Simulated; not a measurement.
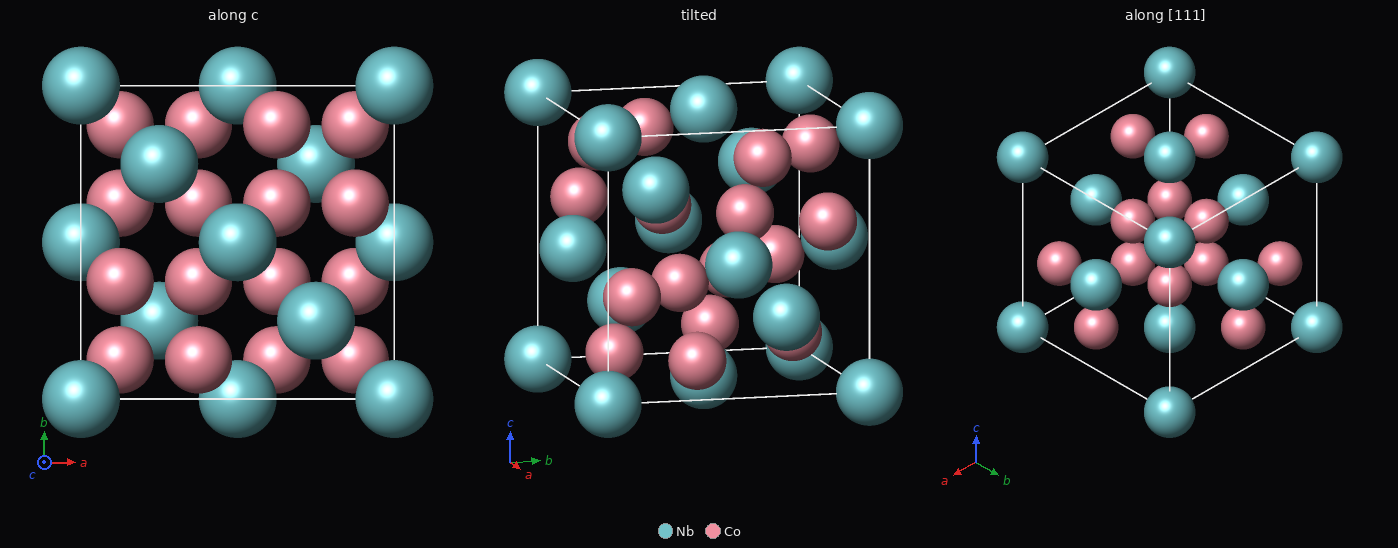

Crystal structure, spheres-only style, seen along the c axis, slightly off an axis and along [111]. The conventional unit cell is drawn as a box.

It has the composition NbCo2. The atoms follow space group Fd-3m (No. 227); the Bravais lattice is face-centred cubic. In terms of structure types, this is cubic Laves phase (C15, MgCu₂ type). It has 24 atoms to the cell (8 Nb, 16 Co). Each Nb atom is coordinated by twelve Co and four Nb. Co is linked to six Nb and six Co.

It goes back to a structure as deposited in the Crystallography Open Database. Earlier steps of the study, as a rule a relaxation of our own, may have changed the cell and positions, so they can lie some per cent off the listed ones. A calculation with the program used it as input.

At this level of theory the run's own cell isn't at rest (stretched, at -4 GPa), so its distances can differ from those at equilibrium, the more so the softer the solid.

Run time: a run of the PBE single point behind this (6 atoms in its input) needed 63 s (wall time) on one thread of Arm Neoverse V2, with a peak memory of 0.59 GiB. The host was shared with other jobs. The program was a development build.
